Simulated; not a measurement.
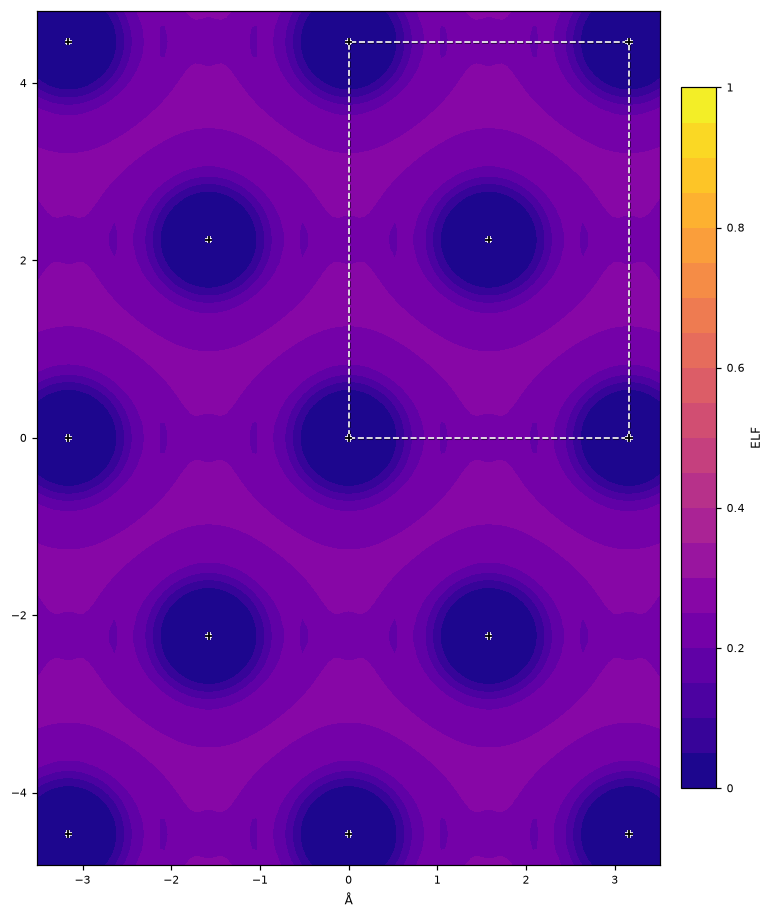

The ELF on a plane through atoms (crosses mark nuclei in the plane).

The calculation used an electronic-structure code, Kohn-Sham DFT of a periodic cell, LDA, built-in PAW.

Candidates:
A. TiTe, a = 3.76 Å, b = 3.76 Å, c = 6.27 Å, α = 90.00°, β = 90.00°, γ = 120.00°. Space group P6₃/mmc; computed pressure about 8 GPa in this cell.
B. Zn, a = 3.16 Å, b = 3.16 Å, c = 3.16 Å, α = 90.00°, β = 90.00°, γ = 90.00°. Space group Im-3m; a cell that goes back to a database of computed crystals (as listed there, or changed since), not necessarily the ambient phase; computed pressure about −9 GPa in this cell.

Question: Which candidate gave the map?

Answer: Candidate B: Zn on the (110) plane of the conventional cell, which holds Zn. Zn–Zn (2.74 Å): the ELF is about 0.30 at the midpoint; no localised pair shows between them.

Run times: of two timed runs behind this (LDA single point), the shorter needed 1.8 s of wall time and the longer 5.9 s, on 2 threads of Intel Xeon at 2.5 GHz (Skylake/Cascade Lake). The hosts were shared, so the times are rough. The program was a development build.
